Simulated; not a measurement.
A series of calculations on YAu

Part 1: Relaxation

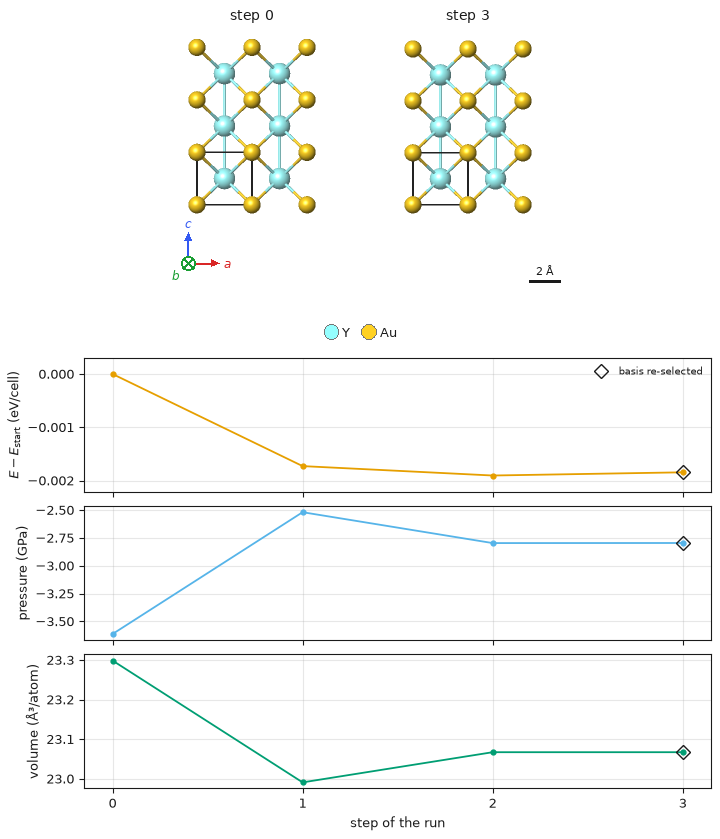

First and last geometry of a relaxation of crystalline YAu (set up in P4/mmm), with the history of the run. The picture is a ball-and-stick view of the cell of the calculation, repeated 2 × 1 × 3 with one cell outlined, seen along the b axis.

Case: biaxial strain in the a-b plane of +3.0 %; c and atoms relaxed.

Level of theory: DFT PBEsol, scalar-relativistic, plane waves, PAW. (plane-wave cutoff 420 eV; k-point mesh 12 × 12 × 12; occupations gaussian; smearing width 0.1 eV; no spin polarisation; cell relaxed at fixed a, b, gamma; force threshold 0.008 eV/Å; at most 40 steps)

Question: What do the curves and the structures tell?

Answer: It converged. No atom moves by more than 0.005 Å relative to the cell. The drawn cell changes as follows: a = b unchanged at 3.656 Å, c 3.486 → 3.451 Å (−1.0 %); the volume changes by −1.0 %. Some distances before and after: Y–Y 3.486 → 3.451 Å, Au–Y 3.118 → 3.108 Å. The space group stays P4/mmm (No. 123). The energy falls by 1.8 meV per cell of the calculation in 2 accepted moves (3 points after the start). All forces vanish by symmetry, so only the cell relaxes. The pressure goes from −3.61 to −2.80 GPa. The SCF was repeated once at an unchanged geometry on a basis and grid sized afresh for the cell, which shifted the energy by 0.1 meV per cell of the calculation at most. The run took of the order of 40 core-seconds on a shared host.

```json
{"step": "0", "E − E(0), meV/atom": "0.00", "pressure, GPa": "-3.61", "volume, Å³/atom": "23.299", "note": ""}
{"step": "1", "E − E(0), meV/atom": "-0.86", "pressure, GPa": "-2.52", "volume, Å³/atom": "22.991", "note": ""}
{"step": "2", "E − E(0), meV/atom": "-0.95", "pressure, GPa": "-2.80", "volume, Å³/atom": "23.067", "note": ""}
{"step": "3", "E − E(0), meV/atom": "-0.92", "pressure, GPa": "-2.80", "volume, Å³/atom": "23.067", "note": "same geometry, new basis"}
```

Part 2: Relaxation

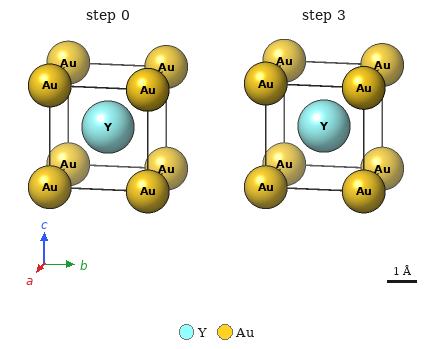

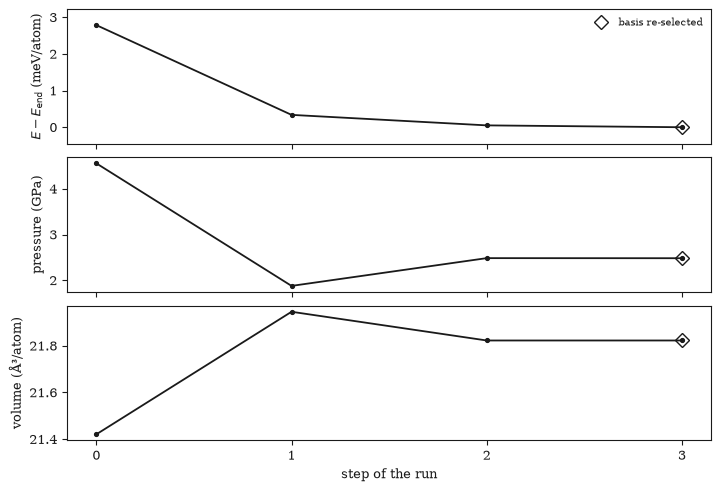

First and last geometry of a relaxation of a crystal of YAu (set up in P4/mmm), with the history of the run. A spheres-only model of the cell of the calculation, seen slightly off an axis.

Case: biaxial strain in the a-b plane of -3.0 %; c and atoms relaxed.

Level of theory: DFT PBEsol, scalar-relativistic, plane waves, PAW. Set-up: plane-wave cutoff 420 eV; k-point mesh 12 × 12 × 12; occupations gaussian; smearing width 0.1 eV; no spin polarisation; cell relaxed at fixed a, b, gamma; force threshold 0.008 eV/Å; at most 40 steps.

Did the run converge, and what did it change?

Answer. It converged. The atoms keep their places relative to the cell (all moves are under 0.005 Å). The drawn cell changes as follows: a = b unchanged at 3.443 Å, c 3.614 → 3.681 Å (+1.9 %); the volume changes by +1.9 %. Some distances before and after: Au–Y 3.032 → 3.052 Å. The space group stays P4/mmm (No. 123). Over 2 accepted moves (3 points after the start) the energy falls by 2.8 meV per atom. All forces vanish by symmetry, so only the cell relaxes. The pressure goes from 4.56 to 2.48 GPa. At 1 point the geometry stayed and the basis and grid were re-selected for the new cell (energy shift of 0.1 meV per atom at most each time). The run took roughly 30 core-seconds on a shared host.

| step | E − E(0), meV/atom | pressure, GPa | volume, Å³/atom | note |
| --- | --- | --- | --- | --- |
| 0 | 0.00 | 4.56 | 21.421 |  |
| 1 | -2.45 | 1.88 | 21.946 |  |
| 2 | -2.74 | 2.49 | 21.823 |  |
| 3 | -2.79 | 2.48 | 21.823 | same geometry, new basis |

Part 3: A change

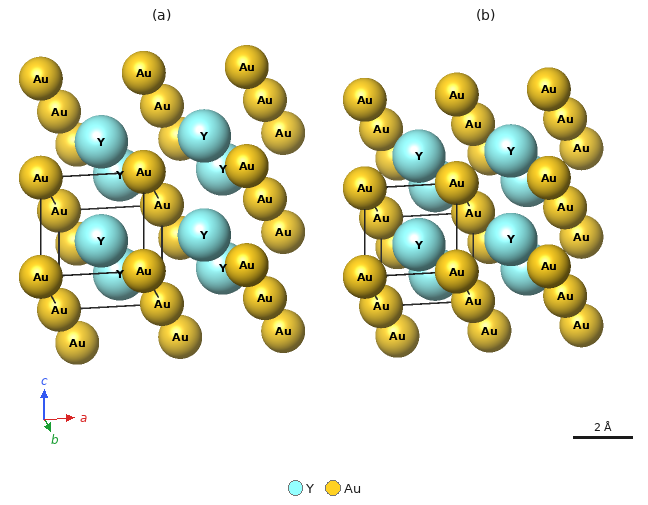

Left: a crystal of YAu (set up in Pm-3m). Right: the same structure after one change, at the same scale. Style: spheres-only. Shown: the cell of the calculation, repeated 2 × 2 × 2 with one cell outlined, from a free direction.

The calculation used an electronic-structure code, DFT PBE, scalar-relativistic, plane waves, PAW. (plane-wave cutoff 420 eV; occupations gaussian; smearing width 0.1 eV; no spin polarisation) The k-mesh is chosen for each cell (12×12×12, 14×14×14).

The crystal is put under a hydrostatic pressure of 60 GPa. Cell and atoms are relaxed at that pressure.

### And its effect?

The energy rises by 943 meV per atom. (The two runs use different k-meshes.) Pressure: 0.0 GPa before, 60.0 GPa after. Cell: a = b = c 3.604 → 3.221 Å (−10.6 %). Volume −28.6 %. No atom moves by more than 0.005 Å relative to the cell. Among the bonded contacts that change: Au–Y 3.122 → 2.789 Å. The space group stays Pm-3m (No. 221).

Part 4: A change

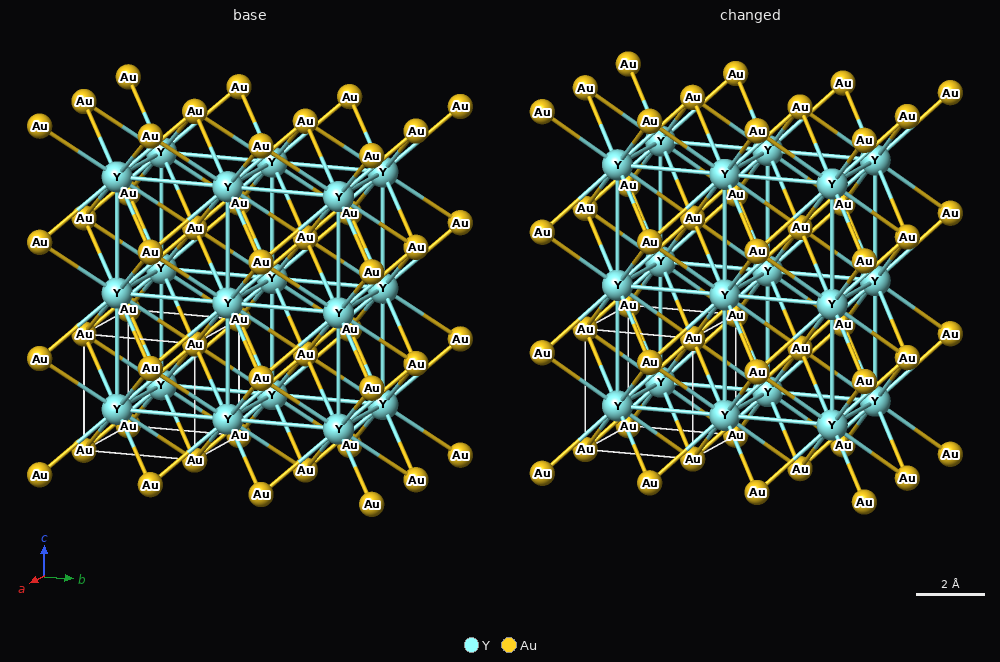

Left: solid YAu (set up in Pm-3m). Right: the same structure after one change, at the same scale. Style: ball-and-stick. Shown: the cell of the calculation, repeated 2 × 3 × 3 with one cell outlined, slightly off an axis.

Theory: DFT PBEsol, scalar-relativistic, plane waves, PAW. (plane-wave cutoff 420 eV; k-point mesh 12 × 12 × 12; occupations gaussian; smearing width 0.1 eV; no spin polarisation)

### What was changed?

Biaxial strain in the a–b plane, −3.0 %, is applied. The c axis and the atoms are relaxed.

### How do the computed properties respond?

The energy rises by 19.7 meV per atom. The pressure goes from 0.0 to 2.5 GPa. The principal stresses (compression positive) are 0.0 GPa along c and 3.7 GPa across it. The drawn cell changes as follows: a = b 3.550 → 3.443 Å (−3.0 %), c 3.550 → 3.681 Å (+3.7 %); the volume changes by −2.4 %. The atoms keep their places relative to the cell (all moves are under 0.005 Å). Some distances before and after: Y–Y 3.550 → 3.443 to 3.681 Å, Au–Y 3.074 → 3.052 Å. The space group (tolerance 0.01 Å) goes from Pm-3m (No. 221) to P4/mmm (No. 123).

Part 5: Series

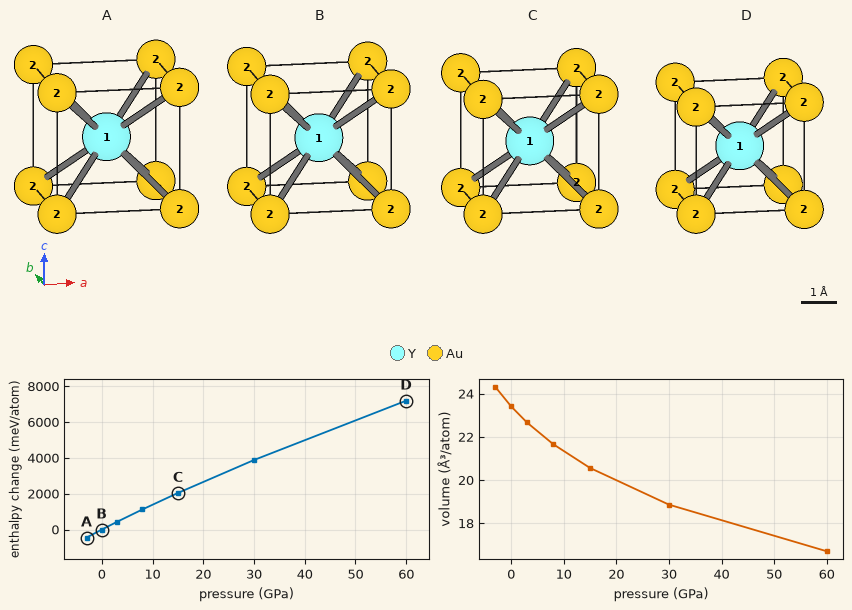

Members of a series of calculations on crystalline YAu (set up in Pm-3m), marked on the first curve. Style: ball-and-stick. Shown: the cell of the calculation, slightly off an axis.

Level of theory: DFT PBE, scalar-relativistic, plane waves, PAW. (plane-wave cutoff 420 eV; occupations gaussian; smearing width 0.1 eV; no spin polarisation) The k-mesh is chosen for each cell (12×12×12, 14×14×14).

Describe the series.

Answer. The structure is relaxed at several pressures. A (pressure −3.0 GPa): enthalpy change −446 meV/atom, volume 24.31 Å³ per atom. B (pressure 0.0 GPa): enthalpy change 0.0 meV/atom, volume 23.42 Å³ per atom. C (pressure 15.0 GPa): enthalpy change 2044 meV/atom, volume 20.56 Å³ per atom. D (pressure 60.0 GPa): enthalpy change 7200 meV/atom, volume 16.71 Å³ per atom. The rest compares A with D. The volume changes by −31.3 %, with a = b = c 3.650 → 3.221 Å (−11.8 %). Near-neighbour distances before and after: Au–Y 3.161 → 2.789 Å.

Part 6: Series

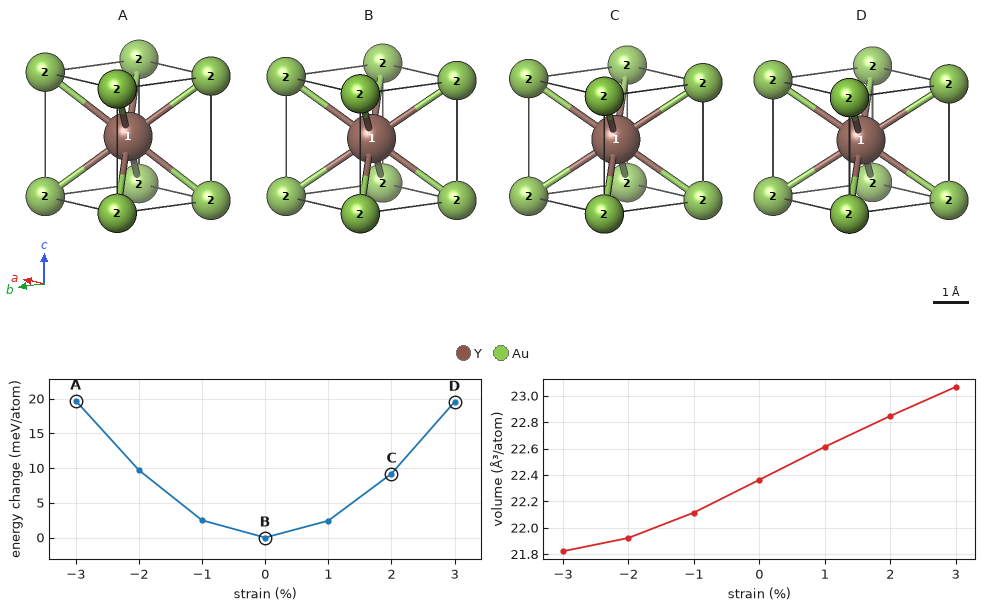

Members of a series of calculations on a crystal of YAu (set up in Pm-3m), marked on the first curve. A ball-and-stick model of the cell of the calculation, seen from a free direction.

All numbers below come from DFT PBEsol, scalar-relativistic, plane waves, PAW. (plane-wave cutoff 420 eV; k-point mesh 12 × 12 × 12; occupations gaussian; smearing width 0.1 eV; no spin polarisation)

> Which kind of strain is it, and how does the structure respond?

Biaxial strain in the a–b plane, c and atoms relaxed. A (strain −3.0 %): energy change 19.7 meV/atom, volume 21.82 Å³ per atom. B (strain 0.0 %): energy change 0.0 meV/atom, volume 22.36 Å³ per atom. C (strain 2.0 %): energy change 9.2 meV/atom, volume 22.85 Å³ per atom. D (strain 3.0 %): energy change 19.5 meV/atom, volume 23.07 Å³ per atom. The rest compares A with D. The drawn cell changes as follows: a = b 3.443 → 3.656 Å (+6.2 %), c 3.681 → 3.451 Å (−6.3 %); the volume changes by +5.7 %. Some distances before and after: Y–Y 3.681 → 3.451 Å, Y–Y 3.443 → 3.656 Å, Au–Y 3.052 → 3.108 Å.

Hardware for the timed runs behind this: one thread of Intel Xeon at 2.5 GHz (Skylake/Cascade Lake), where recorded. Some machines were shared, and the program was a development build.
